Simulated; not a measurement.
The structure in question:

```yaml
crystal:
  lattice:
    - [4.20434, 0.03427, 0.00000]
    - [0.03427, 4.20434, 0.00000]
    - [0.00000, 0.00000, 4.20434]
  atoms:
    - { symbol: O, position: [0.50000, 0.00000, 0.00000] }
    - { symbol: O, position: [0.00000, 0.50000, 0.00000] }
    - { symbol: O, position: [0.00000, 0.00000, 0.50000] }
    - { symbol: Mg, position: [0.00000, 0.00000, 0.00000] }
    - { symbol: O, position: [0.50000, 0.50000, 0.50000] }
    - { symbol: Mg, position: [0.50000, 0.50000, 0.00000] }
    - { symbol: Mg, position: [0.50000, 0.00000, 0.50000] }
    - { symbol: Mg, position: [0.00000, 0.50000, 0.50000] }
```

**Before looking at a picture, describe the arrangement of atoms.**

Formula: MgO. Strictly the space group is Immm (No. 71, within 0.01 Å). It is a distorted form of a face-centred cubic structure, space group Fm-3m (No. 225) within 0.25 Å: rock salt (NaCl type). One cell contains 4 Mg, 4 O, 8 atoms in all. O is surrounded by six Mg in an octahedral arrangement at 2.10 Å. The neighbours of Mg are six O in an octahedral arrangement at 2.10 Å. The bonds build a three-dimensional framework.

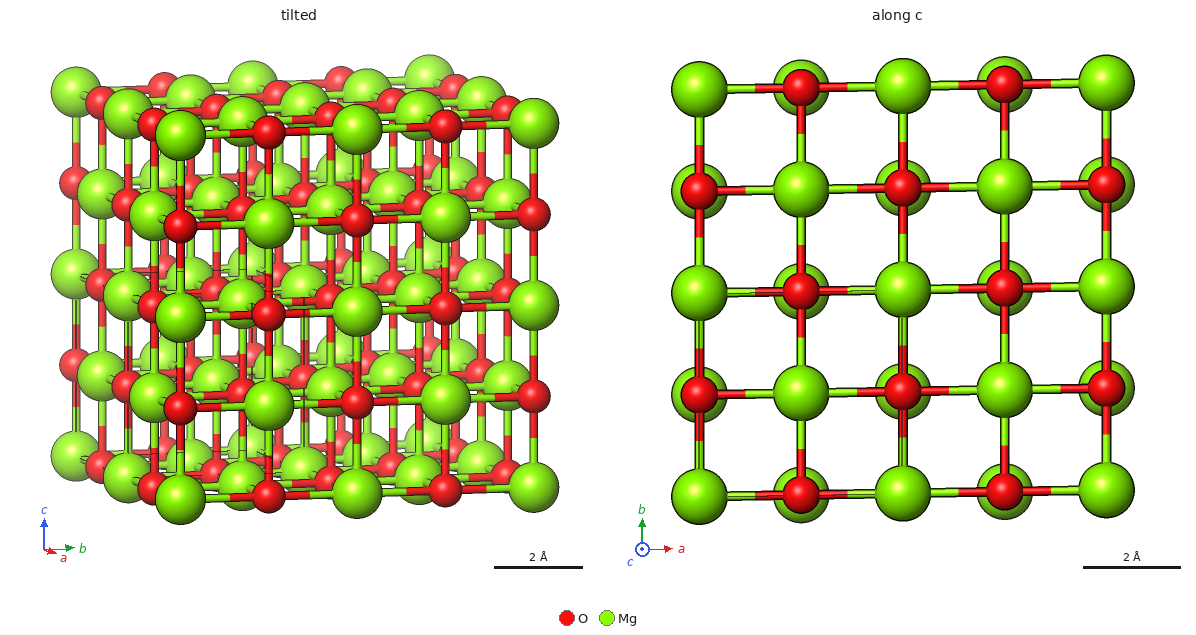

The figure gives a ball-and-stick picture of the atoms, viewed slightly off an axis and along the c axis. The solid box is one drawn cell (a repeat of the simulation cell), and 2×2×2 cells are shown. Colours: magnesium green, oxygen red.

Source of the structure: a structure based on an entry of the Crystallography Open Database. The cell was then strained or its atoms displaced on purpose. A calculation with the program used it as input.

At this level of theory the cell isn't at rest (compressed, at 6 GPa), so its distances can differ from those at equilibrium, the more so the softer the solid.

Timing: the PBE single point behind this (2 atoms in its input) needed 1 s on 4 threads of Arm Neoverse V1, with a peak memory of 0.3 GiB. The command was `dft run input.yaml --threads 4 --pin off --max-ram 5529MiB --backend cpu --events-out ev --progress --plain --runs-dir out`. The host was shared with other jobs. The program was a development build.
